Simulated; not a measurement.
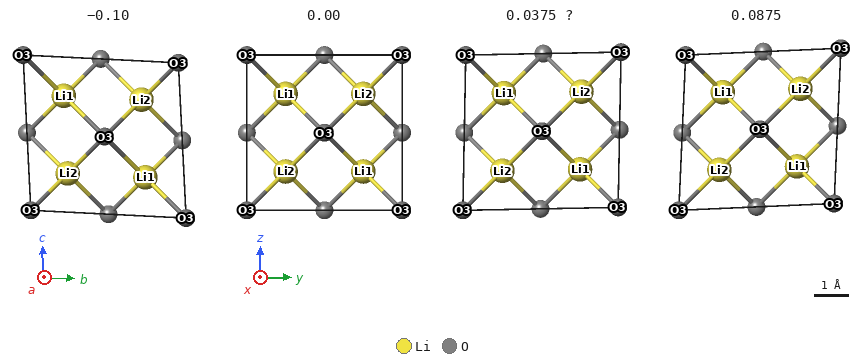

Energy scan for a crystal of Li₂O (Fm-3m), in which the cell is strained in shear in the yz plane, with the atoms kept at their fractional coordinates. x, y and z are the Cartesian axes of the input. A ball-and-stick model of the conventional cell (4 times the calculation's cell), seen along the a axis. Lengths and directions refer to the drawn axes.

All numbers below come from DFT r2SCAN, scalar-relativistic, plane waves, PAW. Set-up: plane-wave cutoff 500 eV; k-point mesh 8 × 8 × 8; occupations gaussian; smearing width 0.05 eV; no spin polarisation. Energies (free energies at the smearing named) are counted from the cell as listed in its source, which wasn't relaxed.

| engineering shear strain | E − E(ref) (meV/atom) |
| --- | --- |
| −0.1000 | 14.6 |
| −0.0500 | 3.6 |
| 0.0000 | 0.0 |
| 0.0250 | 0.9 |
| 0.0375 | ? |
| 0.0625 | 5.7 |
| 0.0750 | 8.2 |
| 0.0875 | 11.2 |

> Fill in the missing row.

A straight line between the two neighbours gives 2.5 meV/atom. A cubic through the four nearest rows (0.0000, 0.0250, 0.0625, 0.0750) gives, with Lagrange weights, (−0.1000)(0.0) + (0.7500)(0.9) + (0.6000)(5.7) + (−0.2500)(8.2) = 2.0 meV/atom. The calculation gives 2.0 meV/atom, so the cubic is right to the digits shown and the straight line 0.5 meV/atom too high, as the curve bends upwards here.

The whole profile:

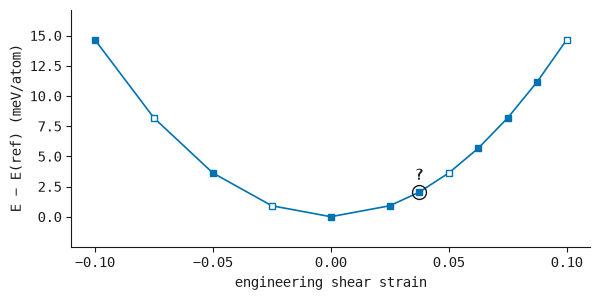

Cost: 8 of the runs behind this (r2SCAN single point; inputs of 3 atoms) needed 1.5 to 7.5 s of wall time each (median 5.4 s), on one thread of Arm Neoverse V1 (where recorded). Launch command of the longest: `dft run input.yaml --threads 1 --pin off --max-ram 1228MiB --backend cpu --events-out ev --progress --plain --runs-dir out`. Some hosts were shared, so the times are rough. The program was a development build.
